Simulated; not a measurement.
**Co$_{2}$Si: band-structure calculation (part 2 of 2)**

The same run, continued: Co$_{2}$Si (Pnma, 12 atoms in the cell); DFT PBE, scalar-relativistic, plane waves, PAW, spin-polarised; cutoff 420 eV, 8×10×6 k-mesh, Gaussian smearing of 0.1 eV, collinear spins. The structure derives from an entry of the Crystallography Open Database.

Geometry of the input (Å; fractional positions):
```
4.8832  0.0000  0.0000
0.0000  3.7116  0.0000
0.0000  0.0000  7.0404
Co 0.9637  0.7500  0.2174
Co 0.0363  0.2500  0.7826
Co 0.5363  0.2500  0.7174
Co 0.4637  0.7500  0.2826
Co 0.8267  0.7500  0.5646
Co 0.1733  0.2500  0.4354
Co 0.6733  0.2500  0.0646
Co 0.3267  0.7500  0.9354
Si 0.2973  0.7500  0.6057
Si 0.7027  0.2500  0.3943
Si 0.2027  0.2500  0.1057
Si 0.7973  0.7500  0.8943
```

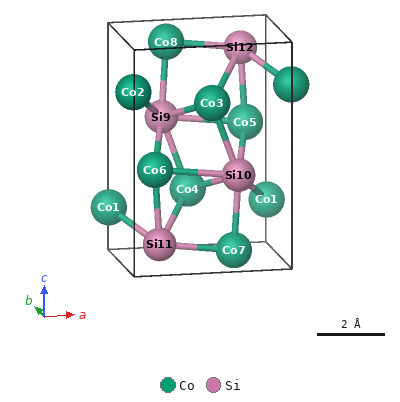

**Figure 1.** The structure as given in the input (ball-and-stick view of the cell of the calculation, seen slightly off an axis; atoms are numbered from 1 in the order of the input). An atom can appear more than once, as a periodic image.

What the program printed, continued:
```
  k-point 1 ↑: bands = ["-77.4474", "-77.4458", "-77.4265", "-77.4265", "-77.2999", "-77.2984", "-77.2926", "-77.2925", "-40.9298", "-40.9226", "-40.7627", "-40.7610", "-40.7281", "-40.7274", "-40.7160", "-40.7000", "-40.6995", "-40.6839", "-40.6815", "-40.6813", "-40.6258", "-40.6222", "-40.6134", "-40.6067", "-40.6059", "-40.6049", "-40.5847", "-40.5822", "-40.5744", "-40.5672", "-40.5657", "-40.5553", "5.2880", "7.0915", "8.5593", "9.8599", "11.4080", "11.7674", "12.3111", "12.7493", "13.0538", "13.2823", "13.4386", "13.7083", "13.7132", "13.9642", "14.0015", "14.0891", "14.2824", "14.4618", "14.5713", "14.6185", "14.8980", "15.0877", "15.1717", "15.2791", "15.6493", "15.7810", "15.9062", "15.9644", "15.9897", "16.0676", "16.3412", "16.3905", "16.3965", "16.4014", "16.5579", "16.5973", "16.6851", "16.7736", "16.7865", "17.0043", "17.0990", "17.1538", "17.2440", "17.2708", "17.4043", "17.6353", "17.7827", "18.2091", "19.0704", "19.2358", "19.6725", "20.2479", "21.6026", "21.6276", "21.9300", "22.0222", "22.7200", "23.1236", "23.3139", "24.1460", "24.4789", "24.7978", "25.0325", "26.0473", "26.1348", "26.1511", "27.0464", "27.5658", "27.8047", "27.8225", "27.9470", "28.5816", "28.6133", "29.1640"]
  k-point 2 ↑: bands = ["-77.4471", "-77.4462", "-77.4265", "-77.4265", "-77.2996", "-77.2988", "-77.2926", "-77.2925", "-40.9283", "-40.9242", "-40.7624", "-40.7615", "-40.7257", "-40.7234", "-40.7188", "-40.7092", "-40.6950", "-40.6841", "-40.6815", "-40.6813", "-40.6243", "-40.6233", "-40.6139", "-40.6081", "-40.6016", "-40.5982", "-40.5887", "-40.5873", "-40.5734", "-40.5682", "-40.5629", "-40.5568", "5.5306", "6.4555", "9.1728", "9.7970", "11.4643", "11.9394", "12.0669", "12.6635", "13.1599", "13.1599", "13.4100", "13.5205", "13.8134", "13.9067", "14.0680", "14.1801", "14.2784", "14.4104", "14.4551", "14.5014", "14.8981", "15.0479", "15.2037", "15.2176", "15.7499", "15.8039", "15.9137", "16.0035", "16.1612", "16.1728", "16.2963", "16.3492", "16.3672", "16.4817", "16.5773", "16.6147", "16.6909", "16.8318", "16.8783", "16.9688", "17.0997", "17.2069", "17.2577", "17.3851", "17.4668", "17.5661", "18.0414", "18.0995", "18.2844", "19.4108", "19.5058", "19.7000", "21.4617", "21.5493", "22.6428", "22.6539", "22.7749", "23.0919", "23.3450", "24.6387", "24.7367", "24.9296", "25.2236", "25.4813", "25.7739", "25.9420", "26.5101", "26.9075", "27.0132", "28.2343", "28.3891", "28.4271", "28.7119", "29.4068"]
  k-point 119 ↓: bands = ["-76.9945", "-76.9945", "-76.9945", "-76.9945", "-76.9197", "-76.9197", "-76.9197", "-76.9197", "-40.3784", "-40.3784", "-40.3784", "-40.3784", "-40.3344", "-40.3344", "-40.3344", "-40.3344", "-40.3025", "-40.3025", "-40.3025", "-40.3025", "-40.2613", "-40.2613", "-40.2613", "-40.2613", "-40.2114", "-40.2114", "-40.2114", "-40.2114", "-40.1469", "-40.1469", "-40.1469", "-40.1469", "8.7104", "8.7104", "8.7104", "8.7104", "10.8433", "10.8433", "10.8433", "10.8433", "13.6438", "13.6438", "13.6438", "13.6438", "14.0637", "14.0637", "14.0637", "14.0637", "14.9051", "14.9051", "14.9051", "14.9051", "15.4234", "15.4234", "15.4234", "15.4234", "15.7865", "15.7865", "15.7865", "15.7865", "16.3283", "16.3283", "16.3283", "16.3283", "16.5509", "16.5509", "16.5509", "16.5509", "16.7612", "16.7612", "16.7612", "16.7612", "17.1777", "17.1777", "17.1777", "17.1777", "18.1345", "18.1345", "18.1345", "18.1345", "19.2692", "19.2692", "19.2692", "19.2692", "21.3019", "21.3019", "21.3019", "21.3019", "24.2809", "24.2809", "24.2809", "24.2809", "25.4980", "25.4980", "25.4980", "25.4980", "28.1602", "28.1602", "28.1602", "28.1602", "28.9113", "28.9113", "28.9113", "28.9113", "30.5168", "30.5168"]
--- Löwdin populations: 12 sites ---
  site symbol       q [e]    m [muB]
     0     Co     16.6189     0.4301
     1     Co     16.6189     0.4301
     2     Co     16.6189     0.4301
     3     Co     16.6189     0.4301
     4     Co     16.6450     0.2442
     5     Co     16.6450     0.2442
     6     Co     16.6450     0.2442
     7     Co     16.6450     0.2442
     8     Si      4.2972    -0.0497
     9     Si      4.2972    -0.0497
    10     Si      4.2972    -0.0497
    11     Si      4.2972    -0.0497
  spilling = 0.011549 (of n_electrons = 152.000000)
```

File populations.tsv:
```
# site	symbol	l	j	q_up	q_dn
# orbitals = lowdin
# n_electrons = 152.000000
# spilling = 0.011549
0	Co	0_3S	-	0.988355	0.988557
0	Co	0_4S	-	0.309935	0.312951
0	Co	1_3P	-	2.997250	2.997343
0	Co	2_3D	-	4.228991	3.795568
1	Co	0_3S	-	0.988355	0.988557
1	Co	0_4S	-	0.309935	0.312951
1	Co	1_3P	-	2.997250	2.997343
1	Co	2_3D	-	4.228991	3.795568
2	Co	0_3S	-	0.988355	0.988557
2	Co	0_4S	-	0.309935	0.312951
2	Co	1_3P	-	2.997250	2.997343
2	Co	2_3D	-	4.228991	3.795568
3	Co	0_3S	-	0.988355	0.988557
3	Co	0_4S	-	0.309935	0.312951
3	Co	1_3P	-	2.997250	2.997343
3	Co	2_3D	-	4.228991	3.795568
4	Co	0_3S	-	0.986182	0.986341
4	Co	0_4S	-	0.297929	0.303845
4	Co	1_3P	-	2.996424	2.996609
4	Co	2_3D	-	4.164064	3.913572
5	Co	0_3S	-	0.986182	0.986341
5	Co	0_4S	-	0.297929	0.303845
5	Co	1_3P	-	2.996424	2.996609
5	Co	2_3D	-	4.164064	3.913572
6	Co	0_3S	-	0.986182	0.986341
6	Co	0_4S	-	0.297929	0.303845
6	Co	1_3P	-	2.996424	2.996609
6	Co	2_3D	-	4.164064	3.913572
7	Co	0_3S	-	0.986182	0.986341
7	Co	0_4S	-	0.297929	0.303845
7	Co	1_3P	-	2.996424	2.996609
7	Co	2_3D	-	4.164064	3.913572
8	Si	0_3S	-	0.655465	0.660971
8	Si	1_3P	-	1.468278	1.512489
9	Si	0_3S	-	0.655465	0.660971
9	Si	1_3P	-	1.468278	1.512489
10	Si	0_3S	-	0.655465	0.660971
10	Si	1_3P	-	1.468278	1.512489
11	Si	0_3S	-	0.655465	0.660971
11	Si	1_3P	-	1.468278	1.512489
```

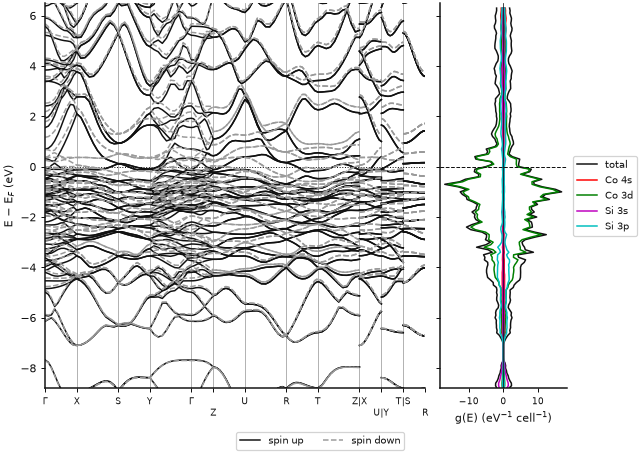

**Figure 2.** Band structure along Γ–X–S–Y–Γ–Z–U–R–T–Z|X–U|Y–T|S–R and density of states (projected on Löwdin-orthogonalised atomic shells), with energies from the Fermi level. Bands cross the Fermi level: a metal at this level of theory.

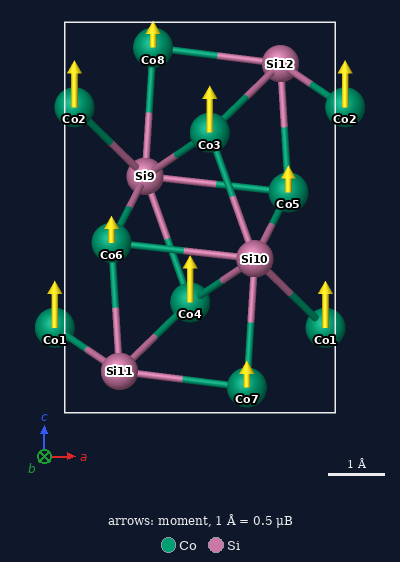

**Figure 3.** Magnetic moments of the sites as yellow arrows (ball-and-stick view of the cell of the calculation, along the b axis; atoms are numbered from 1 in the order of the input); small moments hardly show. The run is collinear, so the axis drawn is arbitrary. Site moments: Co1, Co2, Co3, Co4 (0.43 μB); Co5, Co6, Co7, Co8 (0.25 μB). They are counted near the atoms and needn't add up to the moment of the cell.

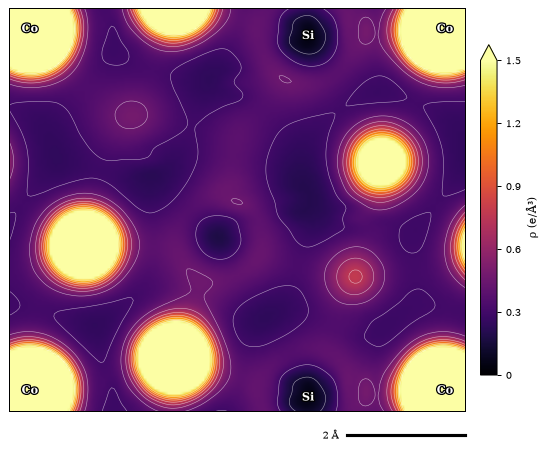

**Figure 4.** Valence pseudo-density on the (110) plane of the conventional cell. Atoms in the plane: Co and Si. Away from the nuclei the density in this plane falls to 0.2 e/Å³ at its lowest. The plotted fields are those of the smooth pseudo-waves, so they aren't physical inside the PAW spheres.

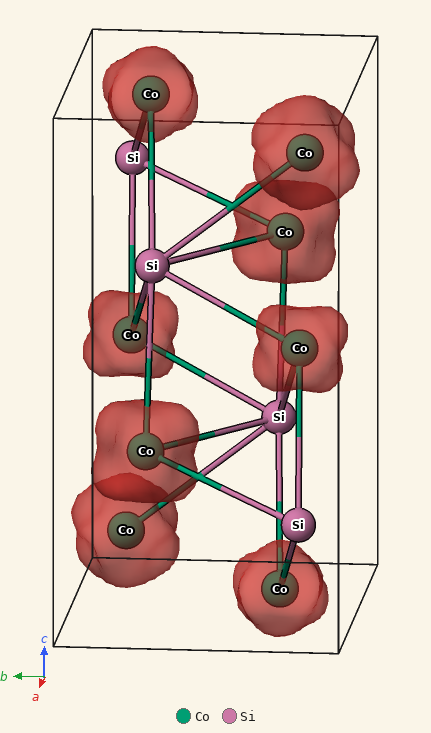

**Figure 5.** Isosurface of the spin density at +0.06 e/Å³ (red), seen at an oblique angle. Sticks mark near contacts. The outline is the cell set on symmetry axes. The cell of the calculation (12 atoms) carries 2.4 μB net.

Key numbers:

```csv
quantity,value
outcome,converged
space group (tolerance 0.01 Å),Pnma (62)
electrons treated,152
free energy,−43557.8184 eV
Fermi energy,17.552 eV
gap on the k-point mesh,none (metallic)
net moment of the cell,2.40 μB
integrated absolute moment,3.01 μB
pressure,−0.02 GPa
largest force (length of the vector),0.003 eV/Å
hardware,"2 threads of Intel Xeon (Sapphire Rapids), 32 GiB of memory available, shared host"
wall time,4.3 min (CPU time 8.5 min)
peak memory,3 GiB
```

Warnings of the run: no lower state was ruled out.
